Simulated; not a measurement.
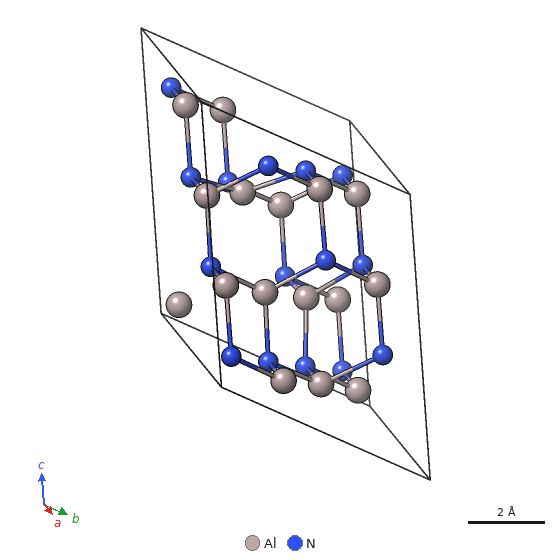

A ball-and-stick picture of a crystal structure, seen slightly off an axis. The edges of the supercell are marked. The host is AlN, in a cell of 32 sites, and the cell carries a charge of +2.

What defect is present?

Answer. A nitrogen vacancy. Around the empty site lie four Al at about 2.1 Å.

All computed values are from DFT PBE, scalar-relativistic, plane waves, PAW. Settings: a kinetic-energy cutoff of 420 eV, the zone sampled with 2×2×2 points, Gaussian smearing of 0.01 eV, collinear spins.

Is there a net spin in the supercell?

Answer. Yes, a net moment of 1.0 μB per cell in this solution.

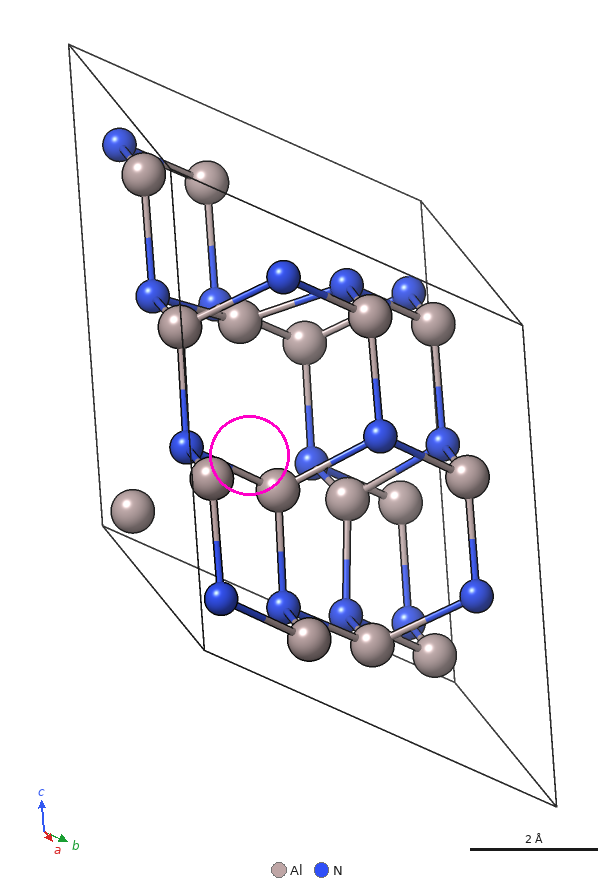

The same cell with a ring at the defect's site.

The atoms were relaxed in the host's cell with the program, DFT PBE, scalar-relativistic, plane waves, PAW.

Timing: the PBE relaxation behind this (31 atoms in its input) took 35 s of wall time on 4 threads of Arm Neoverse V1, with a peak memory of 0.97 GiB. The machine was shared, and the program was a development build.
